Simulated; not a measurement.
**Al₄Ga₂BiN₈: single-point calculation (part 1 of 2)**

Al₄Ga₂BiN₈ (defect cell, 15 atoms in the cell), computed with DFT, PBE, plane waves, PAW, spin-polarised.

The structure derives from a Materials Project entry. Some settings of this run were made unusual or wrong on purpose. Figures and captions count atoms from 1; the log counts them from 0 in places.

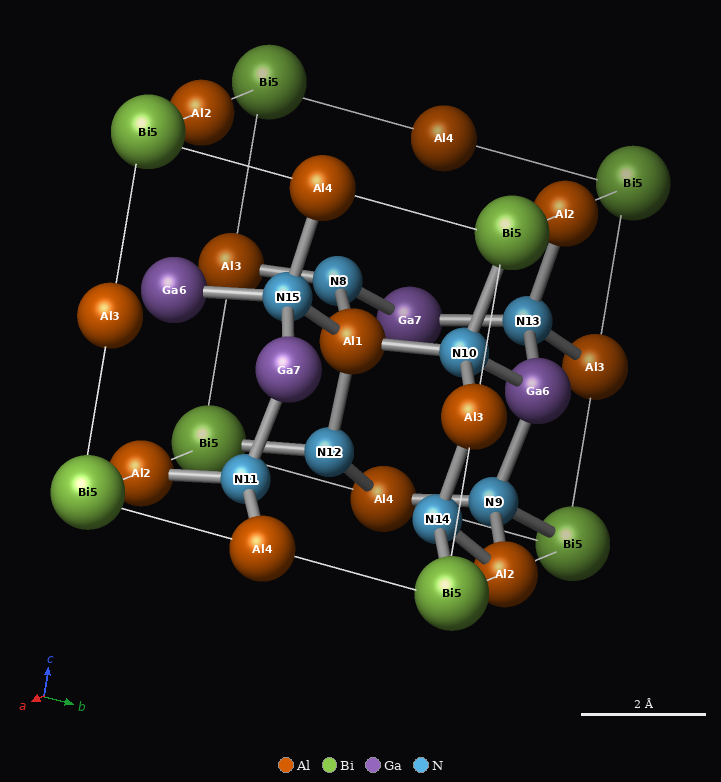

**Figure 1.** The input geometry (ball-and-stick view of the cell of the calculation, seen slightly off an axis; atoms are numbered from 1 in the order of the input). An atom can appear more than once, as a periodic image.

**Input file**
```yaml
crystal:
  lattice:
    - [3.1682734759, 3.1682734759, -4.4631407588]
    - [-3.1682734759, 3.1682734759, 4.4631407588]
    - [3.1682734759, -3.1682734759, 4.4631407588]
  atoms:
    - { symbol: Al, position: [0.503472797, 0.4995474348, 0.5029862523] }
    - { symbol: Al, position: [0.496527203, -0.0004865446, -0.0039253621] }
    - { symbol: Al, position: [0.0034388175, -0.0004865446, 0.5029862523] }
    - { symbol: Al, position: [-0.0034388175, 0.4995474348, -0.0039253621] }
    - { symbol: Bi, position: [0.0, 0.017478993, 0.017478993] }
    - { symbol: Ga, position: [0.5, 0.0069518867, 0.5069518867] }
    - { symbol: Ga, position: [0.0, 0.4907855671, 0.4907855671] }
    - { symbol: "N", position: [0.2385083474, 0.3551247612, 0.5936331086] }
    - { symbol: "N", position: [0.2600059322, 0.8675132061, 0.1275191383], spin: 0.32 }
    - { symbol: "N", position: [0.7399940678, 0.8675132061, 0.6075072739], spin: 0.32 }
    - { symbol: "N", position: [0.7614916526, 0.3551247612, 0.1166164138] }
    - { symbol: "N", position: [0.2773402804, 0.4196587409, 0.1423184605], spin: 0.12 }
    - { symbol: "N", position: [0.2449153971, 0.8732898558, 0.6283744587] }
    - { symbol: "N", position: [0.7226597196, 0.8649781801, 0.1423184605], spin: 0.12 }
    - { symbol: "N", position: [0.7550846029, 0.3834590615, 0.6283744587] }
basis:
  ecutwfc: 420
  xc_grid: 2
kpoints:
  mp_grid: { grid: [3, 3, 3], shift: [0.0, 0.0, 0.0] }
hamiltonian:
  xc: pbe
scf:
  occupations: { method: gaussian, width: 0.02 }
  mixing: { algorithm: anderson, beta: 0.005, ndim: 1 }
  max_iter: 80
output:
  forces: true
  eigenvalues: true
magnetization:
  spin_polarized: true
```

Machine: 4 threads of Intel Xeon (Granite Rapids), 32 GiB of memory available, shared host.

Command:
```bash
dft run input.yaml --threads 4 --pin off --max-ram 10240MiB --backend cpu --events-out ev --progress --plain --runs-dir out
```

**Log**
```
Engine: dft, x86_64-unknown-linux-gnu
Pseudopotentials: kind: paw
Pseudopotential: Al, paw, valence charge 3, recommended cutoff 420 eV (normal), Al.paw
Pseudopotential: Bi, paw, valence charge 15, recommended cutoff 420 eV (normal), Bi.paw
Pseudopotential: Ga, paw, valence charge 13, recommended cutoff 420 eV (normal), Ga.paw
Pseudopotential: N, paw, valence charge 5, recommended cutoff 420 eV (normal), N.paw
Functional definition: PBE
  parameter kappa = 0.804
  parameter beta = 0.06672455060314922
  exchange = pbe_x(kappa = kappa, mu = beta*pi^2/3)
  correlation = pbe_c(beta = beta)
Crystal: 15 atoms, lattice volume = 179.203 Å³
Basis set: ecut = 420 eV, 3495 PW (Γ), exchange–correlation on 90×90×90 points (8 copies of the dense FFT grid, shifted against one another)
Bands: 62, of which v1, the nominal top of the filled ones, is band 47 counted from 1 (46 counted from 0)
Symmetry: 4 space group operations
Space group: Imm2 (ITA 44), of the structure as read, at distance tolerance 5.6e-5 Å
Magnetic group: BNS 44.229 (UNI 327), of the structure as read, at distance tolerance 5.6e-5 Å
k-points: 8 of 27 (time reversal used)
Non-local potential: Al, projectors of the file, l = 0: 2, l = 1: 2, l = 2: 1
Non-local potential: Bi, projectors of the file, l = 0: 2, l = 1: 2, l = 2: 2, l = 3: 2
Non-local potential: Ga, projectors of the file, l = 0: 2, l = 1: 2, l = 2: 3, l = 3: 1
Non-local potential: N, projectors of the file, l = 0: 2, l = 1: 2, l = 2: 1
PAW form: soft (Blöchl's): semilocal exchange-correlation on the pseudo side does not see the compensation charge
PAW one-centre angular grid: Al, 110 points (default); XC on 64 Gauss nodes
PAW one-centre angular grid: Bi, 590 points (default); XC on 64 Gauss nodes
PAW one-centre angular grid: Ga, 590 points (default); XC on 64 Gauss nodes
PAW one-centre angular grid: N, 110 points (default); XC on 64 Gauss nodes
Initial density: superposition of atomic densities (chi_scale 0.1, normalization cell, long waves kept (reshape's long-wave potential 0.07 eV rms))
Starting moments: Σ|m| = 0.88 μB on 4 of 15 sites
Initial wavefunctions: pseudopotential atomic-orbital guess
Functional: x = pbe(κ = 0.804, μ = 0.2195149727645171), c = pbe(β = 0.06672455060314922)
SCF iter   1: F=—  HF=-25197.256360 eV  |F-HF|=—  |Δ(HF+E_count)|=         —  Δρ=5.96e-2 (↑5.87e-2 ↓5.96e-2)  dr2=2.86e1  dr2_m=2.05e-1  M=0.819 μB ∫|m|=0.945 μB  β_m=0.01  ethr=3.10e-3  ⟨swp⟩=6.1  Hψ=4002  notcnv=0  defer=59
preconditioner: auto → Resta (q_TF=auto, 2.446 Å⁻¹)  ε∞=3.7  [insulator: Δε(μ)=0.027 eV  Ē_g=16.264 eV  σ=0.020 eV  W_gap=0.55  n_scr=58 (ndim 1)  ℏωp=26.8 eV  f_vac=0.000  D(μ)=6.59/eV (n_scr^D=58)  ε∞_Penn≈3.7]
spin=Collinear: Resta preconditioning applied to the charge; magnetization (m = ρ↑ − ρ↓) channel mixes plain (no charge-response kernel on spin).
SCF iter   2: F=—  HF=-25197.121431 eV  |F-HF|=—  |Δ(HF+E_count)|=   1.35e-1  Δρ=5.90e-2 (↑5.82e-2 ↓5.90e-2)  dr2=2.81e1  dr2_m=1.99e-1  M=0.811 μB ∫|m|=0.936 μB  β_m=0.01  ethr=3.10e-3  ⟨swp⟩=1.0  Hψ=1152  notcnv=0  defer=59
SCF iter   3: F=—  HF=-25196.988074 eV  |F-HF|=—  |Δ(HF+E_count)|=   1.33e-1  Δρ=5.85e-2 (↑5.76e-2 ↓5.85e-2)  dr2=2.76e1  dr2_m=1.93e-1  M=0.799 μB ∫|m|=0.925 μB  β_m=0.01  ethr=3.10e-3  ⟨swp⟩=1.0  Hψ=852  notcnv=0  defer=59
SCF iter   4: F=—  HF=-25196.857168 eV  |F-HF|=—  |Δ(HF+E_count)|=   1.31e-1  Δρ=5.80e-2 (↑5.71e-2 ↓5.80e-2)  dr2=2.71e1  dr2_m=1.86e-1  M=0.786 μB ∫|m|=0.912 μB  β_m=0.01  ethr=3.10e-3  ⟨swp⟩=1.0  Hψ=852  notcnv=0  defer=59
SCF iter   5: F=—  HF=-25196.728741 eV  |F-HF|=—  |Δ(HF+E_count)|=   1.28e-1  Δρ=5.75e-2 (↑5.65e-2 ↓5.75e-2)  dr2=2.66e1  dr2_m=1.79e-1  M=0.772 μB ∫|m|=0.898 μB  β_m=0.01  ethr=3.10e-3  ⟨swp⟩=1.0  Hψ=852  notcnv=0  defer=59
SCF iter   6: F=—  HF=-25196.602723 eV  |F-HF|=—  |Δ(HF+E_count)|=   1.26e-1  Δρ=5.70e-2 (↑5.59e-2 ↓5.70e-2)  dr2=2.61e1  dr2_m=1.73e-1  M=0.758 μB ∫|m|=0.884 μB  β_m=0.01  ethr=3.10e-3  ⟨swp⟩=1.0  Hψ=852  notcnv=0  defer=59
SCF iter   7: F=—  HF=-25196.479064 eV  |F-HF|=—  |Δ(HF+E_count)|=   1.24e-1  Δρ=5.65e-2 (↑5.54e-2 ↓5.65e-2)  dr2=2.57e1  dr2_m=1.67e-1  M=0.745 μB ∫|m|=0.871 μB  β_m=0.01  ethr=3.10e-3  ⟨swp⟩=1.0  Hψ=852  notcnv=0  defer=59
SCF iter   8: F=—  HF=-25196.357701 eV  |F-HF|=—  |Δ(HF+E_count)|=   1.21e-1  Δρ=5.60e-2 (↑5.49e-2 ↓5.60e-2)  dr2=2.52e1  dr2_m=1.61e-1  M=0.733 μB ∫|m|=0.860 μB  β_m=0.01  ethr=3.10e-3  ⟨swp⟩=1.0  Hψ=852  notcnv=0  defer=59
SCF iter   9: F=—  HF=-25196.238585 eV  |F-HF|=—  |Δ(HF+E_count)|=   1.19e-1  Δρ=5.55e-2 (↑5.44e-2 ↓5.55e-2)  dr2=2.48e1  dr2_m=1.57e-1  M=0.724 μB ∫|m|=0.851 μB  β_m=0.01  ethr=3.10e-3  ⟨swp⟩=1.0  Hψ=852  notcnv=0  defer=59
SCF iter  10: F=—  HF=-25196.121663 eV  |F-HF|=—  |Δ(HF+E_count)|=   1.17e-1  Δρ=5.50e-2 (↑5.39e-2 ↓5.50e-2)  dr2=2.43e1  dr2_m=1.53e-1  M=0.717 μB ∫|m|=0.844 μB  β_m=0.01  ethr=3.10e-3  ⟨swp⟩=1.0  Hψ=852  notcnv=0  defer=59
SCF iter  11: F=—  HF=-25196.006889 eV  |F-HF|=—  |Δ(HF+E_count)|=   1.15e-1  Δρ=5.45e-2 (↑5.34e-2 ↓5.45e-2)  dr2=2.39e1  dr2_m=1.50e-1  M=0.712 μB ∫|m|=0.838 μB  β_m=0.01  ethr=3.10e-3  ⟨swp⟩=1.0  Hψ=852  notcnv=0  defer=59
SCF iter  12: F=—  HF=-25195.894217 eV  |F-HF|=—  |Δ(HF+E_count)|=   1.13e-1  Δρ=5.40e-2 (↑5.29e-2 ↓5.40e-2)  dr2=2.35e1  dr2_m=1.47e-1  M=0.708 μB ∫|m|=0.834 μB  β_m=0.01  ethr=3.10e-3  ⟨swp⟩=1.0  Hψ=852  notcnv=0  defer=59
SCF iter  13: F=—  HF=-25195.783607 eV  |F-HF|=—  |Δ(HF+E_count)|=   1.11e-1  Δρ=5.36e-2 (↑5.25e-2 ↓5.36e-2)  dr2=2.31e1  dr2_m=1.44e-1  M=0.704 μB ∫|m|=0.830 μB  β_m=0.01  ethr=3.10e-3  ⟨swp⟩=1.0  Hψ=852  notcnv=0  defer=59
SCF iter  14: F=—  HF=-25195.675016 eV  |F-HF|=—  |Δ(HF+E_count)|=   1.09e-1  Δρ=5.31e-2 (↑5.20e-2 ↓5.31e-2)  dr2=2.27e1  dr2_m=1.41e-1  M=0.701 μB ∫|m|=0.827 μB  β_m=0.01  ethr=3.10e-3  ⟨swp⟩=1.0  Hψ=852  notcnv=0  defer=59
SCF iter  15: F=—  HF=-25195.568401 eV  |F-HF|=—  |Δ(HF+E_count)|=   1.07e-1  Δρ=5.26e-2 (↑5.16e-2 ↓5.26e-2)  dr2=2.23e1  dr2_m=1.39e-1  M=0.697 μB ∫|m|=0.823 μB  β_m=0.01  ethr=3.10e-3  ⟨swp⟩=1.0  Hψ=852  notcnv=0  defer=59
SCF iter  16: F=—  HF=-25195.463718 eV  |F-HF|=—  |Δ(HF+E_count)|=   1.05e-1  Δρ=5.22e-2 (↑5.11e-2 ↓5.22e-2)  dr2=2.19e1  dr2_m=1.36e-1  M=0.691 μB ∫|m|=0.817 μB  β_m=0.01  ethr=3.10e-3  ⟨swp⟩=1.0  Hψ=889  notcnv=0  defer=65
SCF iter  17: F=—  HF=-25195.360954 eV  |F-HF|=—  |Δ(HF+E_count)|=   1.03e-1  Δρ=5.17e-2 (↑5.07e-2 ↓5.17e-2)  dr2=2.15e1  dr2_m=1.33e-1  M=0.685 μB ∫|m|=0.811 μB  β_m=0.01  ethr=3.10e-3  ⟨swp⟩=1.0  Hψ=1020  notcnv=0  defer=95
SCF iter  18: F=—  HF=-25195.260018 eV  |F-HF|=—  |Δ(HF+E_count)|=   1.01e-1  Δρ=5.13e-2 (↑5.02e-2 ↓5.13e-2)  dr2=2.12e1  dr2_m=1.29e-1  M=0.677 μB ∫|m|=0.803 μB  β_m=0.01  ethr=3.10e-3  ⟨swp⟩=1.0  Hψ=852  notcnv=0  defer=95
SCF iter  19: F=—  HF=-25195.160900 eV  |F-HF|=—  |Δ(HF+E_count)|=   9.91e-2  Δρ=5.09e-2 (↑4.98e-2 ↓5.09e-2)  dr2=2.08e1  dr2_m=1.26e-1  M=0.670 μB ∫|m|=0.796 μB  β_m=0.01  ethr=3.10e-3  ⟨swp⟩=1.0  Hψ=872  notcnv=0  defer=101
SCF iter  20: F=—  HF=-25195.063577 eV  |F-HF|=—  |Δ(HF+E_count)|=   9.73e-2  Δρ=5.04e-2 (↑4.93e-2 ↓5.04e-2)  dr2=2.04e1  dr2_m=1.24e-1  M=0.665 μB ∫|m|=0.791 μB  β_m=0.01  ethr=3.10e-3  ⟨swp⟩=1.0  Hψ=852  notcnv=0  defer=101
SCF iter  21: F=—  HF=-25194.968036 eV  |F-HF|=—  |Δ(HF+E_count)|=   9.55e-2  Δρ=5.00e-2 (↑4.89e-2 ↓5.00e-2)  dr2=2.01e1  dr2_m=1.22e-1  M=0.665 μB ∫|m|=0.790 μB  β_m=0.01  ethr=3.10e-3  ⟨swp⟩=1.1  Hψ=895  notcnv=0  defer=110
SCF iter  22: F=—  HF=-25194.874265 eV  |F-HF|=—  |Δ(HF+E_count)|=   9.38e-2  Δρ=4.95e-2 (↑4.85e-2 ↓4.95e-2)  dr2=1.97e1  dr2_m=1.21e-1  M=0.668 μB ∫|m|=0.793 μB  β_m=0.01  ethr=3.10e-3  ⟨swp⟩=1.0  Hψ=856  notcnv=0  defer=110
SCF iter  23: F=—  HF=-25194.782237 eV  |F-HF|=—  |Δ(HF+E_count)|=   9.20e-2  Δρ=4.91e-2 (↑4.82e-2 ↓4.91e-2)  dr2=1.94e1  dr2_m=1.21e-1  M=0.674 μB ∫|m|=0.798 μB  β_m=0.01  ethr=3.10e-3  ⟨swp⟩=1.0  Hψ=872  notcnv=0  defer=114
SCF iter  24: F=—  HF=-25194.691929 eV  |F-HF|=—  |Δ(HF+E_count)|=   9.03e-2  Δρ=4.86e-2 (↑4.78e-2 ↓4.86e-2)  dr2=1.90e1  dr2_m=1.20e-1  M=0.680 μB ∫|m|=0.804 μB  β_m=0.01  ethr=3.10e-3  ⟨swp⟩=1.0  Hψ=856  notcnv=0  defer=114
SCF iter  25: F=—  HF=-25194.603324 eV  |F-HF|=—  |Δ(HF+E_count)|=   8.86e-2  Δρ=4.82e-2 (↑4.75e-2 ↓4.82e-2)  dr2=1.87e1  dr2_m=1.20e-1  M=0.684 μB ∫|m|=0.807 μB  β_m=0.01  ethr=3.10e-3  ⟨swp⟩=1.0  Hψ=856  notcnv=0  defer=114
SCF iter  26: F=—  HF=-25194.516430 eV  |F-HF|=—  |Δ(HF+E_count)|=   8.69e-2  Δρ=4.77e-2 (↑4.71e-2 ↓4.77e-2)  dr2=1.83e1  dr2_m=1.19e-1  M=0.686 μB ∫|m|=0.809 μB  β_m=0.01  ethr=3.10e-3  ⟨swp⟩=1.0  Hψ=856  notcnv=0  defer=114
SCF iter  27: F=—  HF=-25194.431256 eV  |F-HF|=—  |Δ(HF+E_count)|=   8.52e-2  Δρ=4.73e-2 (↑4.67e-2 ↓4.73e-2)  dr2=1.80e1  dr2_m=1.18e-1  M=0.687 μB ∫|m|=0.810 μB  β_m=0.01  ethr=3.10e-3  ⟨swp⟩=1.0  Hψ=856  notcnv=0  defer=114
SCF iter  28: F=—  HF=-25194.347812 eV  |F-HF|=—  |Δ(HF+E_count)|=   8.34e-2  Δρ=4.68e-2 (↑4.63e-2 ↓4.68e-2)  dr2=1.76e1  dr2_m=1.16e-1  M=0.686 μB ∫|m|=0.809 μB  β_m=0.01  ethr=3.10e-3  ⟨swp⟩=1.0  Hψ=856  notcnv=0  defer=114
SCF iter  29: F=—  HF=-25194.266095 eV  |F-HF|=—  |Δ(HF+E_count)|=   8.17e-2  Δρ=4.64e-2 (↑4.60e-2 ↓4.64e-2)  dr2=1.73e1  dr2_m=1.16e-1  M=0.685 μB ∫|m|=0.808 μB  β_m=0.01  ethr=3.10e-3  ⟨swp⟩=1.0  Hψ=856  notcnv=0  defer=114
SCF iter  30: F=—  HF=-25194.186082 eV  |F-HF|=—  |Δ(HF+E_count)|=   8.00e-2  Δρ=4.60e-2 (↑4.56e-2 ↓4.60e-2)  dr2=1.69e1  dr2_m=1.15e-1  M=0.683 μB ∫|m|=0.806 μB  β_m=0.02  ethr=3.10e-3  ⟨swp⟩=1.0  Hψ=856  notcnv=0  defer=114
Mixer restart at iter 30: flushing history
spin-set hold was let go at iteration 30 (at or past its limit, not by a criterion on the site moments or on the charge that they waited for): the magnetisation degrees of freedom join the quasi-Newton model from the next iteration; the mixer history was flushed
SCF iter  31: F=—  HF=-25194.109709 eV  |F-HF|=—  |Δ(HF+E_count)|=   7.64e-2  Δρ=4.56e-2 (↑4.53e-2 ↓4.56e-2)  dr2=1.66e1  dr2_m=1.15e-1  M=0.692 μB ∫|m|=0.814 μB  β_m=0.02  ethr=3.10e-3  ⟨swp⟩=1.0  Hψ=876  notcnv=0  defer=120
SCF iter  32: F=—  HF=-25194.034892 eV  |F-HF|=—  |Δ(HF+E_count)|=   7.48e-2  Δρ=4.51e-2 (↑4.50e-2 ↓4.51e-2)  dr2=1.63e1  dr2_m=1.15e-1  M=0.703 μB ∫|m|=0.824 μB  β_m=0.02  ethr=3.10e-3  ⟨swp⟩=1.0  Hψ=856  notcnv=0  defer=120
SCF iter  33: F=—  HF=-25193.961581 eV  |F-HF|=—  |Δ(HF+E_count)|=   7.33e-2  Δρ=4.47e-2 (↑4.47e-2 ↓4.47e-2)  dr2=1.60e1  dr2_m=1.16e-1  M=0.719 μB ∫|m|=0.839 μB  β_m=0.02  ethr=3.10e-3  ⟨swp⟩=1.1  Hψ=894  notcnv=0  defer=123
SCF iter  34: F=—  HF=-25193.889745 eV  |F-HF|=—  |Δ(HF+E_count)|=   7.18e-2  Δρ=4.44e-2 (↑4.44e-2 ↓4.43e-2)  dr2=1.57e1  dr2_m=1.19e-1  M=0.741 μB ∫|m|=0.859 μB  β_m=0.02  ethr=3.10e-3  ⟨swp⟩=1.0  Hψ=877  notcnv=0  defer=126
SCF iter  35: F=—  HF=-25193.819351 eV  |F-HF|=—  |Δ(HF+E_count)|=   7.04e-2  Δρ=4.42e-2 (↑4.42e-2 ↓4.39e-2)  dr2=1.55e1  dr2_m=1.22e-1  M=0.766 μB ∫|m|=0.883 μB  β_m=0.02  ethr=3.10e-3  ⟨swp⟩=1.0  Hψ=913  notcnv=0  defer=127
SCF iter  36: F=—  HF=-25193.750350 eV  |F-HF|=—  |Δ(HF+E_count)|=   6.90e-2  Δρ=4.40e-2 (↑4.40e-2 ↓4.35e-2)  dr2=1.52e1  dr2_m=1.26e-1  M=0.794 μB ∫|m|=0.909 μB  β_m=0.02  ethr=3.10e-3  ⟨swp⟩=1.0  Hψ=894  notcnv=0  defer=130
SCF iter  37: F=—  HF=-25193.682709 eV  |F-HF|=—  |Δ(HF+E_count)|=   6.76e-2  Δρ=4.38e-2 (↑4.38e-2 ↓4.31e-2)  dr2=1.50e1  dr2_m=1.29e-1  M=0.824 μB ∫|m|=0.936 μB  β_m=0.02  ethr=3.10e-3  ⟨swp⟩=1.0  Hψ=876  notcnv=0  defer=132
SCF iter  38: F=—  HF=-25193.616390 eV  |F-HF|=—  |Δ(HF+E_count)|=   6.63e-2  Δρ=4.36e-2 (↑4.36e-2 ↓4.27e-2)  dr2=1.47e1  dr2_m=1.34e-1  M=0.854 μB ∫|m|=0.965 μB  β_m=0.02  ethr=3.10e-3  ⟨swp⟩=1.0  Hψ=857  notcnv=0  defer=132
SCF iter  39: F=—  HF=-25193.551384 eV  |F-HF|=—  |Δ(HF+E_count)|=   6.50e-2  Δρ=4.34e-2 (↑4.34e-2 ↓4.23e-2)  dr2=1.45e1  dr2_m=1.39e-1  M=0.886 μB ∫|m|=0.996 μB  β_m=0.02  ethr=3.10e-3  ⟨swp⟩=1.0  Hψ=893  notcnv=0  defer=135
SCF iter  40: F=—  HF=-25193.487680 eV  |F-HF|=—  |Δ(HF+E_count)|=   6.37e-2  Δρ=4.33e-2 (↑4.33e-2 ↓4.19e-2)  dr2=1.42e1  dr2_m=1.44e-1  M=0.919 μB ∫|m|=1.026 μB  β_m=0.02  ethr=3.10e-3  ⟨swp⟩=1.0  Hψ=857  notcnv=0  defer=135
SCF iter  41: F=—  HF=-25193.425261 eV  |F-HF|=—  |Δ(HF+E_count)|=   6.24e-2  Δρ=4.31e-2 (↑4.31e-2 ↓4.15e-2)  dr2=1.40e1  dr2_m=1.49e-1  M=0.950 μB ∫|m|=1.056 μB  β_m=0.02  ethr=3.10e-3  ⟨swp⟩=1.0  Hψ=857  notcnv=0  defer=135
SCF iter  42: F=—  HF=-25193.364107 eV  |F-HF|=—  |Δ(HF+E_count)|=   6.12e-2  Δρ=4.29e-2 (↑4.29e-2 ↓4.12e-2)  dr2=1.38e1  dr2_m=1.52e-1  M=0.975 μB ∫|m|=1.079 μB  β_m=0.02  ethr=3.10e-3  ⟨swp⟩=1.0  Hψ=873  notcnv=0  defer=135
SCF iter  43: F=—  HF=-25193.304140 eV  |F-HF|=—  |Δ(HF+E_count)|=   6.00e-2  Δρ=4.26e-2 (↑4.26e-2 ↓4.08e-2)  dr2=1.36e1  dr2_m=1.53e-1  M=0.990 μB ∫|m|=1.094 μB  β_m=0.02  ethr=3.10e-3  ⟨swp⟩=1.0  Hψ=857  notcnv=0  defer=135
SCF iter  44: F=—  HF=-25193.245281 eV  |F-HF|=—  |Δ(HF+E_count)|=   5.89e-2  Δρ=4.23e-2 (↑4.23e-2 ↓4.05e-2)  dr2=1.33e1  dr2_m=1.51e-1  M=0.997 μB ∫|m|=1.100 μB  β_m=0.02  ethr=3.10e-3  ⟨swp⟩=1.0  Hψ=857  notcnv=0  defer=135
```
